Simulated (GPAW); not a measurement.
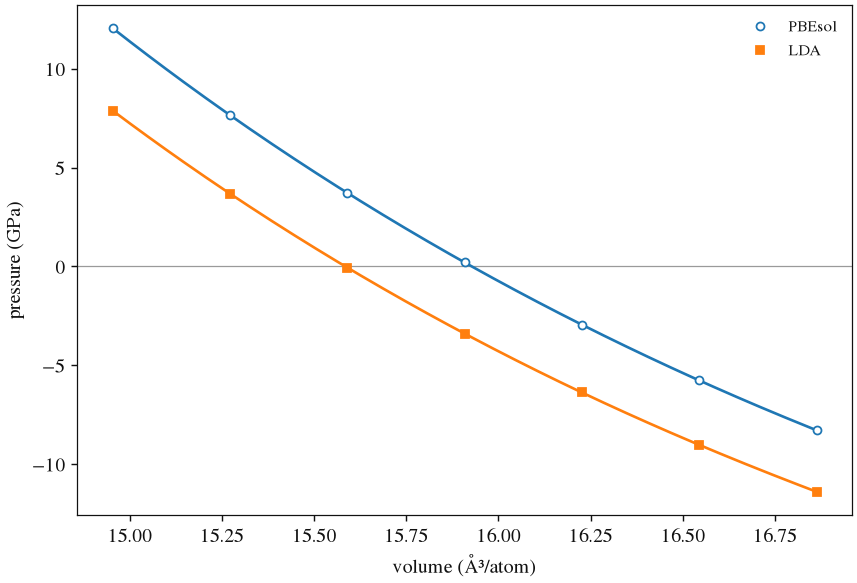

Calculation (GPAW 26.7.0): PAW DFT in plane waves, on a grid or in atomic orbitals, no spin polarisation; energies at scaled volumes of the given cell, shape and fractions fixed, counted from the fit's minimum, third-order Birch-Murnaghan fit. All runs: no spin polarisation.

occupations Fermi–Dirac; smearing width 0.05 eV; wave cutoff 600 eV.

Figure. Pressure against volume, with one curve for each functional, for Al₃Pt₂ (space group P-3m1).

Settings that differ: PBEsol: k mesh 7×7×5, potentials PAW-data-sets-made-by gpaw-setup-for-the-functional; LDA: k mesh 6×6×4, potentials GPAW-PAW-data-sets-(gpaw-data-1.2.1).

The fitted equilibrium volumes, smallest first, are LDA 15.587, PBEsol 15.929 Å³/atom. The fitted bulk moduli, smallest first, are PBEsol 165.4, LDA 173.3 GPa. For PBEsol, the pressure falls from 12.05 GPa at volume 14.95 Å³/atom to −8.29 GPa at 16.86 Å³/atom, and changes sign near 15.93 Å³/atom. For LDA, the pressure falls from 7.88 GPa at volume 14.95 Å³/atom to −11.40 GPa at 16.86 Å³/atom, and changes sign near 15.58 Å³/atom.

Note: spin-orbit coupling left out, heavy elements; the atomic fractions, and in a volume scan the shape, are frozen while scaling, which makes layered, chain and framework solids too stiff.

Wall time of the runs with 5 atoms in the input: LDA equation of state, 6.1 min on one thread of Arm Neoverse V1; PBEsol equation of state, 6.3 min on one thread of Arm Neoverse V2. Each time covers all that its run computed. The hosts were shared with other jobs.
